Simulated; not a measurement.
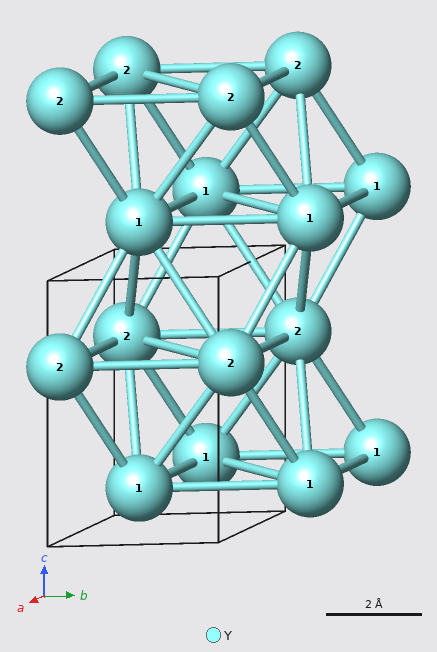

Reference structure: a symmetric starting cell of Y. The picture is a ball-and-stick view of the cell of the calculation, repeated 2 × 2 × 2 with one cell outlined, seen slightly off an axis.

These are results of DFT LDA, scalar-relativistic, plane waves, PAW, not measurements. Settings: plane-wave cutoff 420 eV; k-point mesh 15 × 15 × 8; occupations gaussian; smearing width 0.1 eV; no spin polarisation.

Change: The cell is strained by −1.6 % along c and −0.1 % across it (volume −1.9 %), the atoms keeping their fractional coordinates. No relaxation follows. The starting cell wasn't computed here and needn't be at equilibrium, so the pressure needn't be due to the change alone.

**Predict the response.**

The pressure is −3.4 GPa (not all of it need come from the change, since the unchanged cell can be under pressure at this level too). All forces vanish by symmetry. Among the bonded contacts that change: Y–Y 3.564 → 3.525 Å, Y–Y 3.651 → 3.647 Å. The space group stays P6_3/mmc (No. 194).

Drawn alike, the variant:

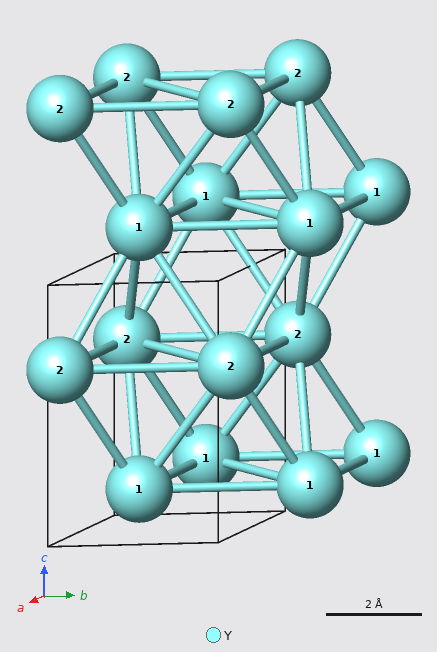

Timing: the LDA single point behind this (2 atoms in its input) took 9.6 s of wall time on one thread (processor not recorded). Command: `dft run input.yaml --threads 1 --pin off --max-ram 1331MiB --backend cpu --events-out ev --progress --plain --runs-dir out`. The program was a development build.
